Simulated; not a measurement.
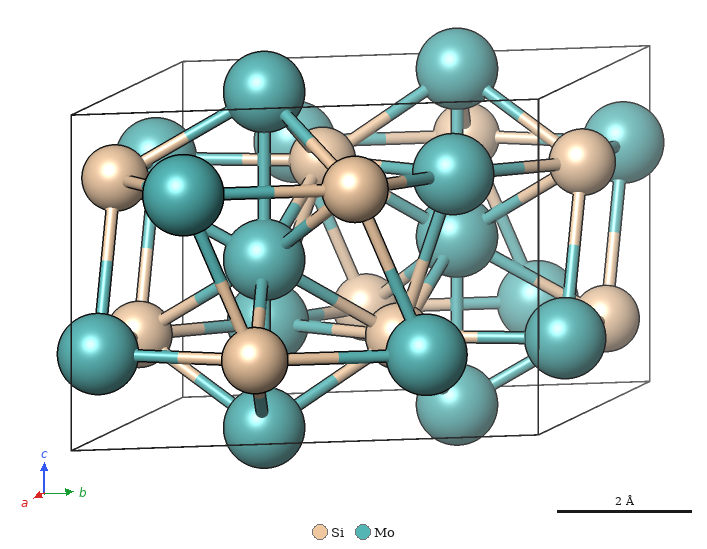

A ball-and-stick rendering, viewed slightly off an axis. The frame is the conventional unit cell; atoms at its boundary are shown with their periodic copies.

The box has a = 7.32 Å, b = 7.32 Å, c = 5.07 Å, α = 90.00°, β = 90.00°, γ = 120.00°.

Sticks join Mo–Mo up to 2.83 Å, Mo–Si up to 3.16 Å (cut-off distances).

The composition is Si$_{3}$Mo$_{5}$.

Q: What is the Hermann-Mauguin symbol of the space group?

A: P6_3/mcm (No. 193), with Si on 6g, Mo on 4d and Mo on 6g.

Q: What kind of network do the bonds form?

A: The bonds build a three-dimensional framework.

Starting structure: a structure listed in the Materials Project. Earlier steps of the study may have refined or changed the cell and positions. The program was used for an electronic-structure calculation on it.

At this level of theory the cell isn't at rest (stretched, at -5 GPa), so its distances can differ from those at equilibrium, the more so the softer the solid.

Timing: the run behind this (16 atoms in its input) needed 41 s of wall time on one thread of AMD EPYC 9R14 (Zen 4), with a peak memory of 1.2 GiB. The host was shared, so the time is rough. The program was a development build.
